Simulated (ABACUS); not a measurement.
```yaml
crystal:
  lattice:
    - [3.51820, 0.00000, 0.00000]
    - [-1.75910, 3.04685, 0.00000]
    - [0.00000, 0.00000, 13.97360]
  atoms:
    - { symbol: Te, position: [0.68221, 0.35004, 0.37941] }
    - { symbol: Te, position: [0.33262, 0.66864, 0.88013] }
    - { symbol: Te, position: [0.67577, 0.34141, 0.12384] }
    - { symbol: Te, position: [0.34483, 0.67496, 0.62304] }
    - { symbol: Mo, position: [0.65283, 0.31865, 0.74889] }
    - { symbol: Mo, position: [0.31947, 0.65670, 0.25247] }
```

Space group P1; changed on purpose from its base cell (atoms moved at random by about 0.05 A); not relaxed (largest force 1.3 eV/Å); computed pressure about 4 GPa in this cell.

The calculation used Kohn-Sham DFT of a periodic cell, PBE, PseudoDojo NC SR 0.4.1 PBE standard in ABACUS.

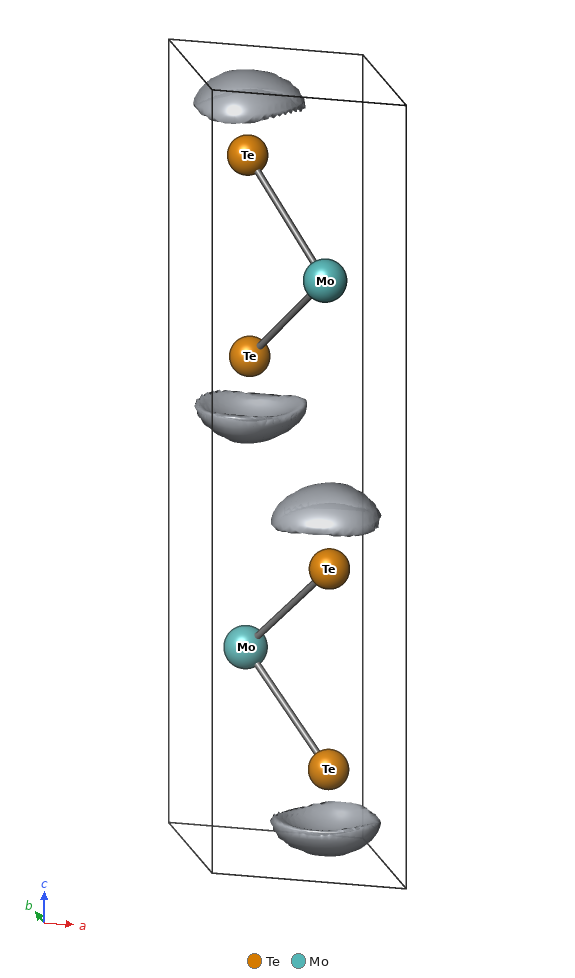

Te$_{2}$Mo. Isosurface of the electron localisation function at 0.7 (grey), seen slightly off an axis. Only the valence region is drawn (cores and ρ < 0.01 e/Å³ removed). Sticks mark near contacts.

> Describe the localisation domains.

At this value the surface marks out four lobes on Te, pointing away from the bonds (lone pairs), counted in one cell of 6 atoms. Any copies at cell faces, edges or corners count once. Along the contacts the grid gives the following. Te–Mo (2.63 Å): the ELF is about 0.55 at the midpoint. Te–Mo (2.68 Å): the ELF is about 0.55 at the midpoint.

> Does the calculation make it a metal, or give it a gap?

It is gapped, with a Kohn–Sham gap of 0.73 eV on the k-point mesh (the band edges may lie off the mesh, which would make the gap smaller).

Run time: a run of the PBE single point behind this (6 atoms in its input) needed 3.8 min of wall time on 4 MPI ranks of AMD EPYC 9R45 (Zen 5). The command was `OMP_NUM_THREADS=1 mpirun -np 4 abacus > log`. The host was shared with other jobs, which can slow a run.
